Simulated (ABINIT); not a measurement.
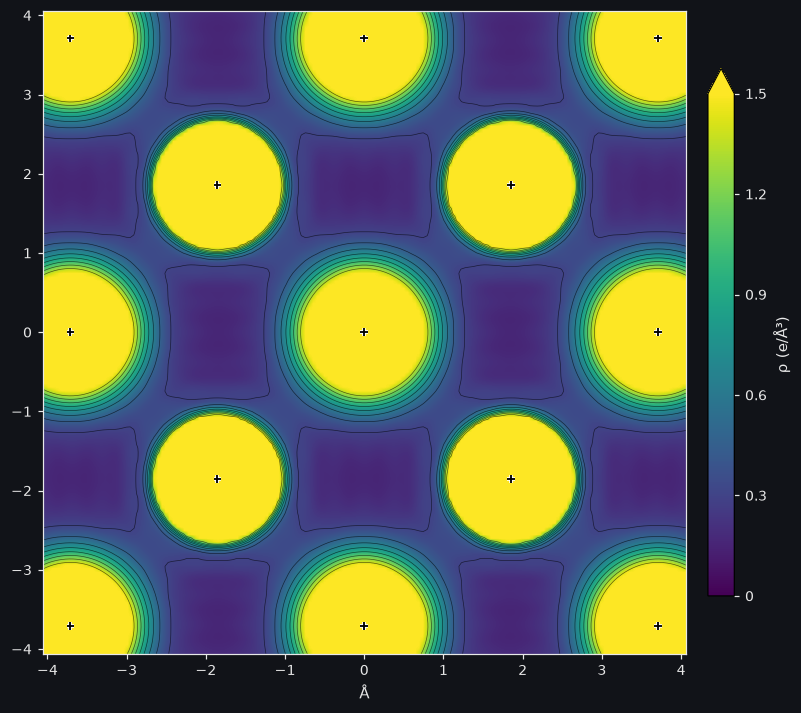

The valence electron density on a plane through atoms (crosses mark nuclei in the plane).

These are results of Kohn-Sham DFT of a periodic cell, PBE, JTH PAW PBE v2.0 in ABINIT 10.8.3, not measurements.

Candidates:
A. CuO, a = 2.90 Å, b = 2.90 Å, c = 5.13 Å, α = 82.22°, β = 82.22°, γ = 72.32°. Space group P1; not relaxed (largest force 1.3 eV/Å); computed pressure about 7 GPa in this cell.
B. Cu3Pt, a = 3.71 Å, b = 3.71 Å, c = 3.71 Å, α = 90.00°, β = 90.00°, γ = 90.00°. Space group Pm-3m; computed pressure about 3 GPa in this cell.
C. Ge, a = 2.71 Å, b = 2.71 Å, c = 2.71 Å, α = 90.00°, β = 90.00°, γ = 90.00°. Space group Pm-3m; a generated structure, not necessarily the stable one.

Q: Which system is this?

A: Candidate B: Cu3Pt on the (010) plane of the conventional cell, which holds Pt and Cu. Cu–Pt (2.62 Å): the density is about 0.35 e/Å³ at the midpoint.

Time and hardware: 3 timed runs behind this (PBE single point) needed 11 s to 3.1 min of wall time each, on 1 to 4 threads or MPI ranks of Arm Neoverse V2 or Intel Xeon Platinum 8259CL (Skylake/Cascade Lake). The hosts were shared with other jobs, which can slow a run.
